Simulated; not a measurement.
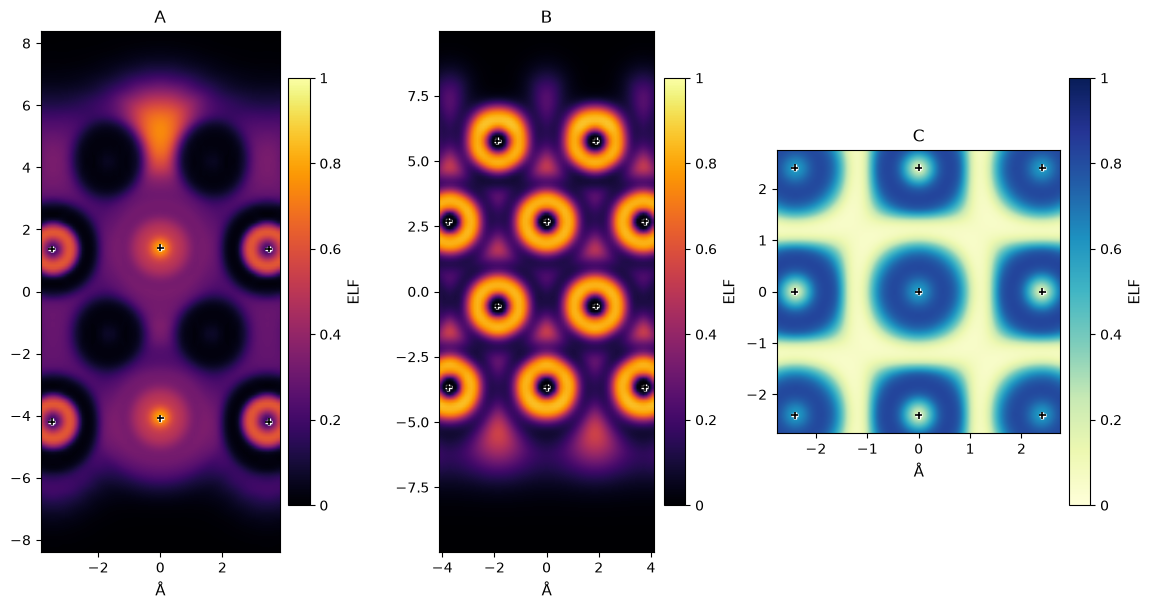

The ELF of 3 systems, each on a plane through atoms (crosses mark nuclei in the plane).

Computed with an electronic-structure code, DFT PBE, scalar-relativistic, plane waves, PAW.

System 1: Na3Hg (slab), the (11̄0) plane of the calculation cell, a cut from vacuum to vacuum. 

```cif
data_structure
_symmetry_space_group_name_H-M 'P 1'
_symmetry_Int_Tables_number 1
_cell_length_a 7.0015
_cell_length_b 7.0015
_cell_length_c 23.2791
_cell_angle_alpha 90.000
_cell_angle_beta 90.000
_cell_angle_gamma 120.000
_cell_volume 988.28
loop_
_atom_site_label
_atom_site_type_symbol
_atom_site_fract_x
_atom_site_fract_y
_atom_site_fract_z
_atom_site_occupancy
Hg1 Hg 0.33333 0.66667 0.32488 1
Na1 Na 0.83038 0.16962 0.31978 1
Na2 Na 0.83038 0.66076 0.31978 1
Na3 Na 0.33924 0.16962 0.31978 1
Hg2 Hg 0.66667 0.33333 0.43933 1
Na4 Na 0.17282 0.82718 0.44108 1
Na5 Na 0.17282 0.34564 0.44108 1
Na6 Na 0.65436 0.82718 0.44108 1
Hg3 Hg 0.33333 0.66667 0.56067 1
Na7 Na 0.82718 0.17282 0.55892 1
Na8 Na 0.82718 0.65436 0.55892 1
Na9 Na 0.34564 0.17282 0.55892 1
Hg4 Hg 0.66667 0.33333 0.67512 1
Na10 Na 0.16962 0.83038 0.68022 1
Na11 Na 0.16962 0.33924 0.68022 1
Na12 Na 0.66076 0.83038 0.68022 1
```

System 2: La (slab), the (010) plane of the calculation cell, a cut from vacuum to vacuum. Built by placing these elements on a known structure type.

```cif
data_structure
_symmetry_space_group_name_H-M 'P 1'
_symmetry_Int_Tables_number 1
_cell_length_a 3.7688
_cell_length_b 12.0770
_cell_length_c 26.9675
_cell_angle_alpha 90.000
_cell_angle_beta 90.000
_cell_angle_gamma 90.000
_cell_volume 1227.45
loop_
_atom_site_label
_atom_site_type_symbol
_atom_site_fract_x
_atom_site_fract_y
_atom_site_fract_z
_atom_site_occupancy
La1 La 0.00000 0.25000 0.28546 1
La2 La 0.50000 0.00110 0.32254 1
La3 La 0.50000 0.49890 0.32254 1
La4 La 0.00000 0.75000 0.36429 1
La5 La 0.50000 0.25000 0.40017 1
La6 La 0.00000 0.00202 0.43738 1
La7 La 0.00000 0.49798 0.43738 1
La8 La 0.50000 0.75000 0.47945 1
La9 La 0.00000 0.25000 0.52055 1
La10 La 0.50000 0.99798 0.56262 1
La11 La 0.50000 0.50202 0.56262 1
La12 La 0.00000 0.75000 0.59983 1
La13 La 0.50000 0.25000 0.63570 1
La14 La 0.00000 0.99890 0.67746 1
La15 La 0.00000 0.50110 0.67746 1
La16 La 0.50000 0.75000 0.71454 1
```

System 3: YbO, the (100) plane of the conventional cell. Space group Fm-3m; a generated structure, not necessarily the stable one; built by placing these elements on a known structure type; computed without spin polarisation; no Hubbard U on the f states and no spin–orbit coupling.

```
Yb O
1.0
     4.81833    0.00000    0.00000
     0.00000    4.81833    0.00000
     0.00000    0.00000    4.81833
Yb O
4 4
Direct
  0.50000 0.00000 0.00000
  0.00000 0.50000 0.00000
  0.00000 0.00000 0.50000
  0.50000 0.50000 0.50000
  0.00000 0.00000 0.00000
  0.50000 0.50000 0.00000
  0.50000 0.00000 0.50000
  0.00000 0.50000 0.50000
```

Question: Which map belongs to which system?

Answer: Panel A is system 1, Na3Hg: the plane holds Hg and Na. Panel B is system 2, La: the plane holds La. La–La (3.63 Å): the ELF is about 0.10 at the midpoint: no shared electron pair shows on this line. Panel C is system 3, YbO: the plane holds Yb and O. Yb–O (2.41 Å): the ELF is about 0.10 at the midpoint; no localised pair shows between them.

Wall times: PBE cell relaxation (2 atoms), 5.6 s on 4 threads of Arm Neoverse V2; PBE single point (16 atoms), 4.2 min on 4 threads of Arm Neoverse V1; PBE relaxation (16 atoms), 4.9 min on 4 threads of Arm Neoverse V1. Launch command: `dft run input.yaml --threads 4 --pin off --max-ram 10240MiB --backend cpu --events-out ev --progress --plain --runs-dir out`. The times give a sense of scale, and aren't a controlled comparison. The hosts were shared, so the times are rough. The program was a development build.
